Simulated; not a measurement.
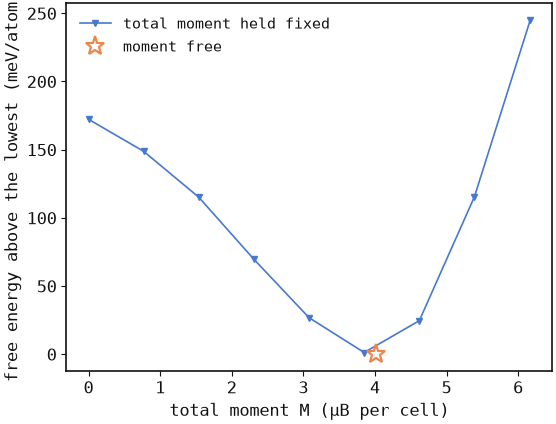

Fixed-spin-moment scan.
Cr (P6_3/mmc, 2 atoms in the cell); DFT, r2SCAN, PAW, plane waves, scalar-relativistic; cutoff 500 eV, 10×10×6 k-mesh, Fermi–Dirac smearing of 0.1 eV, collinear spins.

### What does the curve say about the magnetic state?

Among the held moments the energy is lowest at M = 3.8 μB. The best free run ends at M = 4.0 μB, at or below every held value. Antiparallel orders weren't tried, and these are the states found from these starts; lower ones may exist.

### How far does the point at M = 0 lie above the minimum?

About 170 meV/atom. That run is non-magnetic, so this is the energy of forming the moments, not the difference to an antiparallel order, which the scan doesn't reach.

Timing: 11 timed runs behind this (inputs of 2 atoms) took 2.2 to 11 s of wall time each (median 5.3 s), on 2 threads (processor not recorded). The program was a development build.
